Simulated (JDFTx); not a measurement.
# TiNi (Pm-3m) in JDFTx: reference runs

Aim: a first look at TiNi with PBE, on the cell as given.

Everything below comes from runs of JDFTx 1.7.0 (patched build). Logs are shortened: lines on timing, memory, paths and dates and some standing lists are left out, and cuts for length are marked. The log counts tension as positive stress, the text compression.

## Step 1: The crystal as given

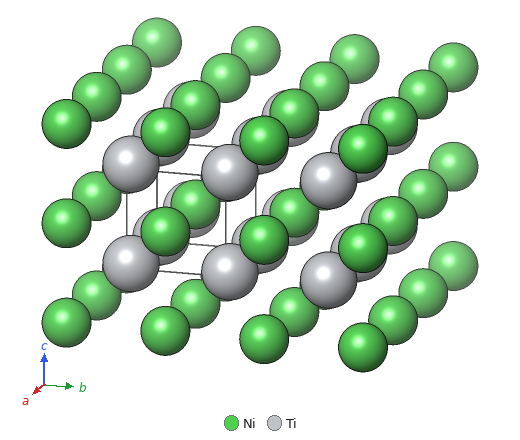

The structure, seen slightly off an axis (nickel green, titanium light grey).

The cell comes from a database or a generator and needn't be the stable form of this composition.

## Step 2: Single point, PBE, collinear spin, ferromagnetic start

TiNi.in reads:

```
lattice \
    5.6466266280     0.0000000000     0.0000000000 \
    0.0000000000     5.6466266280     0.0000000000 \
    0.0000000000     0.0000000000     5.6466266280
coords-type Lattice
ion Ni     0.0000000000     0.0000000000     0.0000000000 1
ion Ti     0.5000000000     0.5000000000     0.5000000000 1

ion-species pseudo/Ni.upf
ion-species pseudo/Ti.upf
elec-cutoff 49 392
elec-ex-corr gga-PBE
kpoint-folding 9 9 9
elec-smearing Fermi 0.0018374661
elec-n-bands 23
spintype z-spin
initial-magnetic-moments Ni 1 Ti 1
elec-initial-magnetization 2 no
electronic-SCF nIterations 100 energyDiffThreshold 1e-09
electronic-minimize nIterations 30 energyDiffThreshold 1e-7
converge-empty-states yes
forces-output-coords Cartesian

dump-name run.$VAR
dump End Ecomponents EigStats BandEigs Kpoints Forces Stress
```

Potentials or basis: PseudoDojo-SR-PBE-0.5-standard.

Run with:

```sh
jdftx -c 1 -i TiNi.in -o TiNi.out
```

Output:

```text
*************** JDFTx 1.7.0 (patched build) ***************

Input parsed successfully to the following command list (including defaults):
[... the input with its defaults ...]

---------- Setting up symmetries ----------

Found 48 point-group symmetries of the bravais lattice
Found 48 space-group symmetries with basis
Applied RMS atom displacement 0 bohrs to make symmetries exact.

---------- Initializing the Grid ----------
R =
[      5.64663            0            0  ]
[            0      5.64663            0  ]
[            0            0      5.64663  ]
unit cell volume = 180.039
G =
[    1.11273          0          0  ]
[          0    1.11273          0  ]
[          0          0    1.11273  ]
Minimum fftbox size, Smin = [  52  52  52  ]
Chosen fftbox size, S = [  54  54  54  ]

---------- Initializing tighter grid for wavefunction operations ----------
R =
[      5.64663            0            0  ]
[            0      5.64663            0  ]
[            0            0      5.64663  ]
unit cell volume = 180.039
G =
[    1.11273          0          0  ]
[          0    1.11273          0  ]
[          0          0    1.11273  ]
Minimum fftbox size, Smin = [  36  36  36  ]
Chosen fftbox size, S = [  36  36  36  ]

---------- Exchange Correlation functional ----------
Initalized PBE GGA exchange.
Initalized PBE GGA correlation.

---------- Setting up pseudopotentials ----------
Width of ionic core gaussian charges (only for fluid interactions / plotting) set to 0

Reading pseudopotential file 'pseudo/Ni.upf':
  'Ni' pseudopotential, 'PBE' functional
  Generated using ONCVPSP code by D. R. Hamann
  18 valence electrons, 4 orbitals, 6 projectors, 1001 radial grid points, with lMax = 2
    3S    l: 0   occupation:  2.0   eigenvalue: -4.081355
    3P    l: 1   occupation:  6.0   eigenvalue: -2.623460
    3D    l: 2   occupation:  8.0   eigenvalue: -0.326118
    4S    l: 0   occupation:  2.0   eigenvalue: -0.207378
  Core radius for overlap checks: 1.60 bohrs.

Reading pseudopotential file 'pseudo/Ti.upf':
  'Ti' pseudopotential, 'PBE' functional
  Generated using ONCVPSP code by D. R. Hamann
  12 valence electrons, 4 orbitals, 6 projectors, 1001 radial grid points, with lMax = 2
    3S    l: 0   occupation:  2.0   eigenvalue: -2.301740
    3P    l: 1   occupation:  6.0   eigenvalue: -1.428110
    3D    l: 2   occupation:  2.0   eigenvalue: -0.156511
    4S    l: 0   occupation:  2.0   eigenvalue: -0.164159
  Core radius for overlap checks: 1.61 bohrs.

Initialized 2 species with 2 total atoms.

Folded 1 k-points by 9x9x9 to 729 k-points.

---------- Setting up k-points, bands, fillings ----------
Reduced to 35 k-points under symmetry.
Computing the number of bands and number of electrons
Calculating initial fillings.
nElectrons:  30.000000   nBands: 23   nStates: 70

----- Setting up reduced wavefunction bases (one per k-point) -----
average nbasis = 2950.103 , ideal nbasis = 2949.547

---------- Setting up ewald sum ----------
Optimum gaussian width for ewald sums = 2.006908 bohr.
Real space sum over 1331 unit cells with max indices [  5  5  5  ]
Reciprocal space sum over 2197 terms with max indices [  6  6  6  ]

---------- Allocating electronic variables ----------
Initializing wave functions:  linear combination of atomic orbitals
Note: number of bands (23) exceeds available atomic orbitals (20)
Ni (M=1) pseudo-atom majority spin occupations:   s ( 1 0.5 )  p ( 3 )  d ( 5 )
Ni (M=1) pseudo-atom minority spin occupations:   s ( 1 0 )  p ( 3 )  d ( 4.5 )
Ti (M=1) pseudo-atom majority spin occupations:   s ( 1 1 )  p ( 3 )  d ( 1.5 )
Ti (M=1) pseudo-atom minority spin occupations:   s ( 1 1 )  p ( 3 )  d ( 0.5 )
	FillingsUpdate:  mu: +0.827763400  nElectrons: 30.000000  magneticMoment: [ Abs: 0.06270  Tot: +0.02006 ]
LCAOMinimize: Iter:   0  F: -202.7596060385295971  |grad|_K:  2.085e-02  alpha:  1.000e+00
	FillingsUpdate:  mu: +0.799990338  nElectrons: 30.000000  magneticMoment: [ Abs: 0.06694  Tot: +0.02965 ]
LCAOMinimize: Iter:   1  F: -217.0408640784416150  |grad|_K:  2.512e-02  alpha:  2.715e-01  linmin: -1.123e-01  cgtest:  3.920e-01
	FillingsUpdate:  mu: +0.812662261  nElectrons: 30.000000  magneticMoment: [ Abs: 0.03853  Tot: +0.01381 ]
[... 74 lines of inner loops ...]
LCAOMinimize: 	Predicted alpha/alphaT>3.000000, increasing alphaT to 4.281510e-01.
	FillingsUpdate:  mu: +0.655152645  nElectrons: 30.000000  magneticMoment: [ Abs: 0.16890  Tot: -0.16888 ]
LCAOMinimize: Iter:  28  F: -222.3958946962210632  |grad|_K:  1.379e-06  alpha:  8.899e-01  linmin: -1.448e-03  cgtest: -4.830e-02
LCAOMinimize: Converged (|Delta F|<1.000000e-06 for 2 iters).

-------- Electronic minimization -----------
Will mix electronic density at each iteration.
	FillingsUpdate:  mu: +0.655152645  nElectrons: 30.000000  magneticMoment: [ Abs: 0.16890  Tot: -0.16888 ]
	FillingsUpdate:  mu: +0.646479199  nElectrons: 30.000000  magneticMoment: [ Abs: 0.16890  Tot: -0.16888 ]
SCF: Cycle:  0   F: -222.408846244553644   dF: -1.295e-02   |Residual|: 2.791e-01   |deigs|: 5.385e-02
	FillingsUpdate:  mu: +0.608878775  nElectrons: 30.000000  magneticMoment: [ Abs: 0.14101  Tot: -0.13921 ]
SCF: Cycle:  1   F: -222.194643689862971   dF: +2.142e-01   |Residual|: 3.745e-01   |deigs|: 6.933e-02
	FillingsUpdate:  mu: +0.616957851  nElectrons: 30.000000  magneticMoment: [ Abs: 0.10493  Tot: -0.10461 ]
SCF: Cycle:  2   F: -222.425057161299094   dF: -2.304e-01   |Residual|: 1.679e-01   |deigs|: 4.882e-02
	FillingsUpdate:  mu: +0.613608952  nElectrons: 30.000000  magneticMoment: [ Abs: 0.08183  Tot: -0.08182 ]
SCF: Cycle:  3   F: -222.482681352128395   dF: -5.762e-02   |Residual|: 2.963e-02   |deigs|: 1.391e-02
	FillingsUpdate:  mu: +0.613990878  nElectrons: 30.000000  magneticMoment: [ Abs: 0.07093  Tot: -0.07092 ]
SCF: Cycle:  4   F: -222.484764602279540   dF: -2.083e-03   |Residual|: 1.696e-02   |deigs|: 3.585e-03
	FillingsUpdate:  mu: +0.613835118  nElectrons: 30.000000  magneticMoment: [ Abs: 0.05711  Tot: -0.05710 ]
SCF: Cycle:  5   F: -222.485157079087287   dF: -3.925e-04   |Residual|: 7.462e-03   |deigs|: 6.754e-04
	FillingsUpdate:  mu: +0.613790441  nElectrons: 30.000000  magneticMoment: [ Abs: 0.05006  Tot: -0.05004 ]
SCF: Cycle:  6   F: -222.485288553186479   dF: -1.315e-04   |Residual|: 1.933e-03   |deigs|: 4.186e-04
	FillingsUpdate:  mu: +0.613808499  nElectrons: 30.000000  magneticMoment: [ Abs: 0.04005  Tot: -0.04004 ]
SCF: Cycle:  7   F: -222.485297220157065   dF: -8.667e-06   |Residual|: 5.773e-04   |deigs|: 1.260e-04
	FillingsUpdate:  mu: +0.613809296  nElectrons: 30.000000  magneticMoment: [ Abs: 0.03806  Tot: -0.03805 ]
SCF: Cycle:  8   F: -222.485297207308463   dF: +1.285e-08   |Residual|: 6.177e-04   |deigs|: 2.212e-05
	FillingsUpdate:  mu: +0.613841618  nElectrons: 30.000000  magneticMoment: [ Abs: 0.02584  Tot: -0.02583 ]
SCF: Cycle:  9   F: -222.485295741740856   dF: +1.466e-06   |Residual|: 1.063e-03   |deigs|: 1.131e-04
	FillingsUpdate:  mu: +0.613845516  nElectrons: 30.000000  magneticMoment: [ Abs: 0.00270  Tot: +0.00268 ]
SCF: Cycle: 10   F: -222.485298102236953   dF: -2.360e-06   |Residual|: 5.812e-04   |deigs|: 2.185e-04
	FillingsUpdate:  mu: +0.613828285  nElectrons: 30.000000  magneticMoment: [ Abs: 0.00105  Tot: -0.00104 ]
SCF: Cycle: 11   F: -222.485298215997744   dF: -1.138e-07   |Residual|: 2.426e-04   |deigs|: 4.452e-05
	FillingsUpdate:  mu: +0.613815699  nElectrons: 30.000000  magneticMoment: [ Abs: 0.00151  Tot: -0.00146 ]
SCF: Cycle: 12   F: -222.485298269667396   dF: -5.367e-08   |Residual|: 7.503e-05   |deigs|: 2.099e-05
	FillingsUpdate:  mu: +0.613824244  nElectrons: 30.000000  magneticMoment: [ Abs: 0.00075  Tot: -0.00075 ]
SCF: Cycle: 13   F: -222.485298267262124   dF: +2.405e-09   |Residual|: 9.332e-05   |deigs|: 1.529e-05
	FillingsUpdate:  mu: +0.613821663  nElectrons: 30.000000  magneticMoment: [ Abs: 0.00010  Tot: +0.00008 ]
SCF: Cycle: 14   F: -222.485298276989624   dF: -9.728e-09   |Residual|: 1.339e-05   |deigs|: 8.241e-06
	FillingsUpdate:  mu: +0.613821043  nElectrons: 30.000000  magneticMoment: [ Abs: 0.00005  Tot: -0.00004 ]
SCF: Cycle: 15   F: -222.485298277216003   dF: -2.264e-10   |Residual|: 1.307e-05   |deigs|: 2.146e-06
	FillingsUpdate:  mu: +0.613821618  nElectrons: 30.000000  magneticMoment: [ Abs: 0.00011  Tot: -0.00011 ]
SCF: Cycle: 16   F: -222.485298277430616   dF: -2.146e-10   |Residual|: 6.418e-06   |deigs|: 1.391e-05
SCF: Converged (|Delta E|<1.000000e-09 for 2 iters).

Setting wave functions to eigenvectors of Hamiltonian
Converging empty states (this may take a while): |deigs|: 1.361e-04

# Stress tensor in Cartesian coordinates [Eh/a0^3]:
[ -0.000131856            0            0  ]
[            0 -0.000131856            0  ]
[            0            0 -0.000131856  ]

# Ionic positions in lattice coordinates:
ion Ni   0.000000000000000   0.000000000000000   0.000000000000000 1
ion Ti   0.500000000000000   0.500000000000000   0.500000000000000 1

# Forces in Cartesian coordinates:
force Ni  -0.000000000000000   0.000000000000000  -0.000000000000000 1
force Ti  -0.000000000000000  -0.000000000000000  -0.000000000000000 1

# Energy components:
   Eewald =     -148.2559118701706211
       EH =       64.5061893065263803
     Eloc =     -189.7911119234743751
      Enl =      -25.7560304083868523
      Exc =      -30.1579515869218540
 Exc_core =        4.6862859818932483
       KE =      102.2843111652669421
-------------------------------------
     Etot =     -222.4842193352670847
       TS =        0.0010789421635289
-------------------------------------
        F =     -222.4852982774306156

IonicMinimize: Iter:   0  F: -222.485298277430616  |grad|_K:        nan
IonicMinimize: None of the convergence criteria satisfied after 0 iterations.

#--- Lowdin population analysis ---
# oxidation-state Ni +0.262
# magnetic-moments Ni -0.000
# oxidation-state Ti +0.094
# magnetic-moments Ti -0.000

Dumping 'run.eigStats' ...
	eMin: -3.194027 at state 35 ( [ +0.000000 +0.000000 +0.000000 ] spin -1 )
	HOMO: +0.613388 at state 17 ( [ +0.111111 +0.111111 +0.333333 ] spin 1 )
	mu  : +0.613823
	LUMO: +0.614931 at state 55 ( [ +0.111111 +0.222222 +0.333333 ] spin -1 )
	eMax: +1.211418 at state 15 ( [ +0.111111 +0.111111 +0.111111 ] spin 1 )
	HOMO-LUMO gap: +0.001543
	Optical gap  : +0.002299 at state 17 ( [ +0.111111 +0.111111 +0.333333 ] spin 1 )
Done!
```

It took 5.8 min on 1 thread of Arm Neoverse V1, shared host; peak memory 0.24 GiB.

Results:

```yaml
Free_energy: -6054.1334 eV
Pressure: 3.9 GPa
Band_gap_on_the_k_mesh: none (metal or under the smearing width)
Net_moment: 0.00 μB per cell
Absolute_moment: 0.00 μB per cell
```
